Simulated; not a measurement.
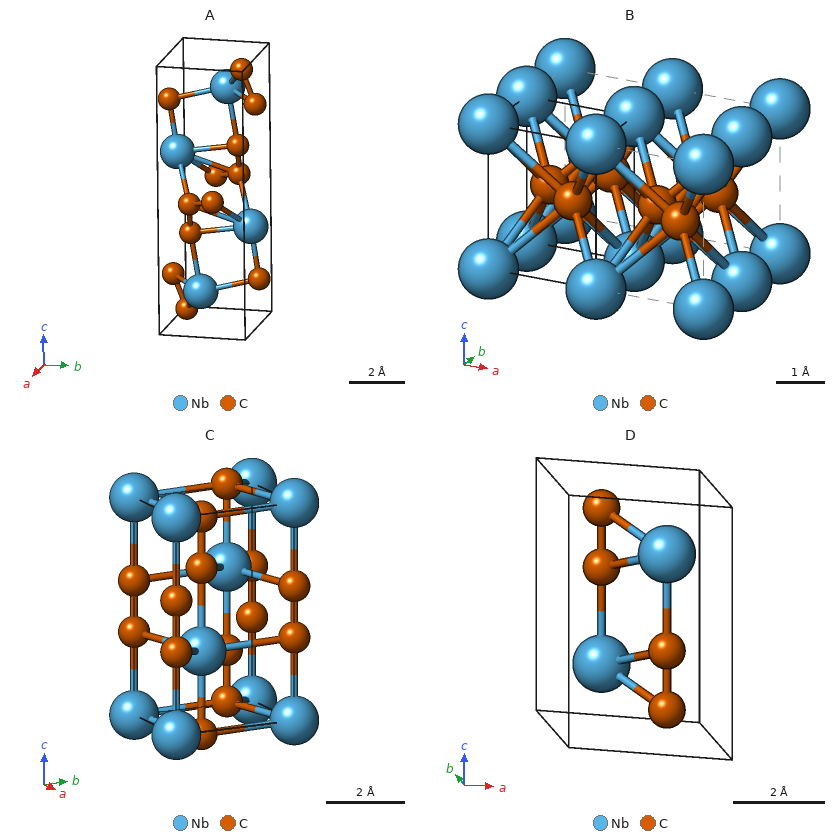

Four structures of NbC₂, each relaxed to rest (conventional cells in solid outline, small ones repeated, each panel with its own scale). Method: DFT PBE, scalar-relativistic, plane waves, PAW, without spin polarisation.

### What are the structures shown?

A: 12 atoms a cell on a primitive triclinic lattice, P-1; B: AlB₂ type, P6/mmm; C: 9 atoms a cell on a rhombohedral (trigonal R) lattice, R-3m; D: 6 atoms a cell on a primitive hexagonal lattice, P6_3/mmc.

### Which of these is lowest in energy, and how far above it do the others lie?

A, then D (+317 meV/atom), C (+374 meV/atom) and B (+992 meV/atom), energies at zero smearing.

### Collect the results in a table.

| panel | structure | E − E(lowest) (meV/atom) | volume (Å³/atom) | gap (eV) |
| --- | --- | --- | --- | --- |
| A | P-1 | 0 | 10.7 | metal |
| D | P6_3/mmc | 317 | 12.1 | metal |
| C | R-3m | 374 | 10.1 | metal |
| B | P6/mmm | 992 | 9.1 | metal |

Some of these may be structure types tried for this composition rather than known phases, and the most stable form need not be among them. Gaps are taken on the k-mesh, the band path or extra points of each run.

Run times: 4 timed runs behind this (PBE cell relaxation; inputs of 3 to 12 atoms) needed 12 s to 3.8 min of wall time each, on one thread of AMD EPYC 9R45 (Zen 5) or Intel Xeon at 2.7 GHz (where recorded). Some hosts were shared, and the program was a development build.
